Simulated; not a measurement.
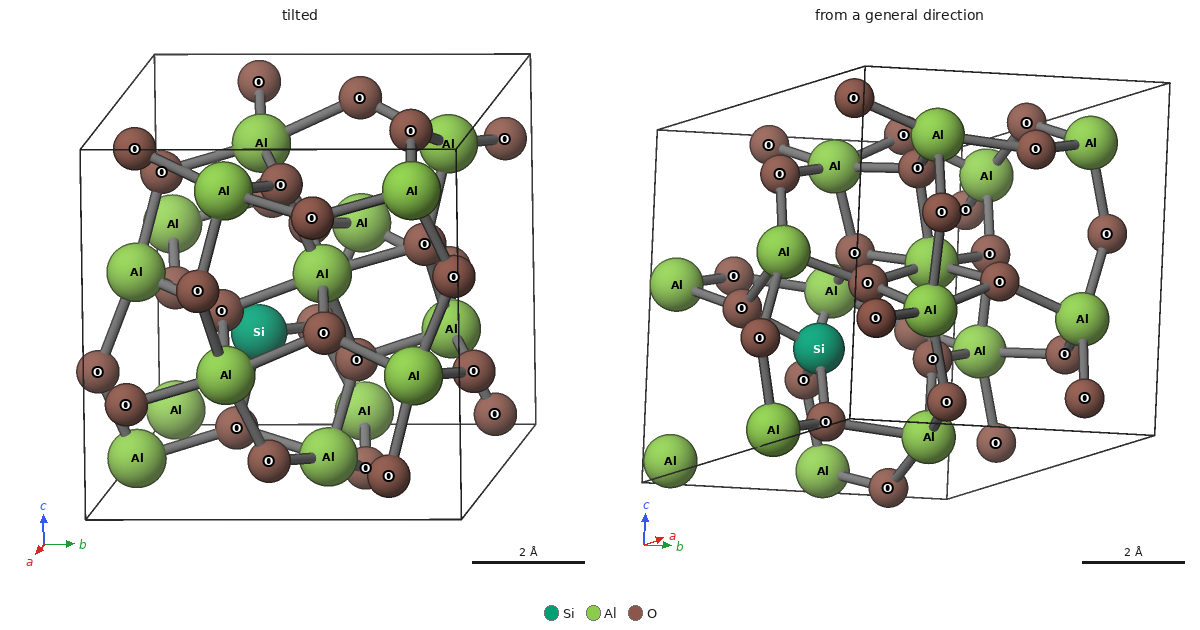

Ball-and-stick representation of a periodic structure, projected slightly off an axis and from a general direction. Thin lines show the supercell, with boundary atoms drawn in all their periodic places. The host is Al2O3, in a cell of 40 sites, and the cell is neutral.

Which defect is modelled here, and what are its neighbours?

Answer. Silicon on an aluminium site (a substitutional impurity). It is bonded to three O in a trigonal pyramidal arrangement at about 1.8 Å. Some metal-metal contacts may not be counted.

The calculation: DFT PBEsol, scalar-relativistic, plane waves, PAW, with cutoff 420 eV, 2×2×2 k-mesh, Gaussian smearing of 0.02 eV, collinear spins.

Does the defect carry a magnetic moment?

Answer. Yes, a net moment of 1.0 μB per cell in this solution.

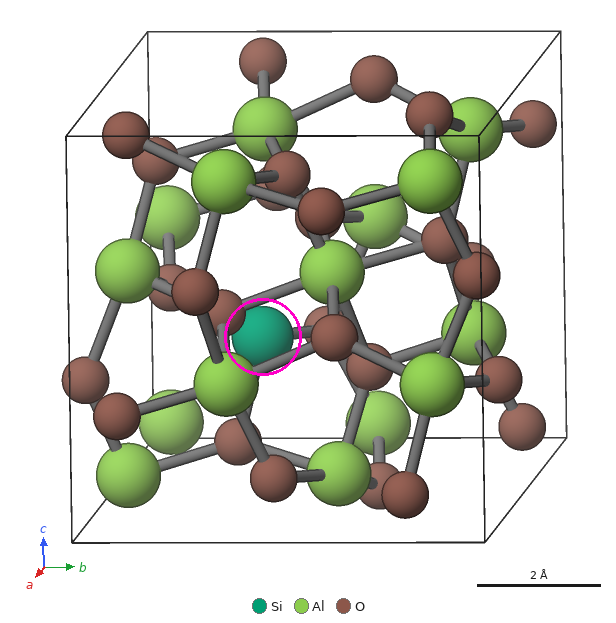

The same cell with a ring at the defect's site.

The atoms were relaxed in the host's cell with DFT PBEsol, scalar-relativistic, plane waves, PAW.

Time and hardware: the PBEsol relaxation behind this (40 atoms in its input) took 1.8 min on 8 threads of Arm Neoverse N1, with a peak memory of 1.2 GiB. Command: `dft run input.yaml --threads 8 --pin off --max-ram 16384MiB --backend cpu --events-out ev --progress --plain --runs-dir out`. The machine was shared, and the program was a development build.
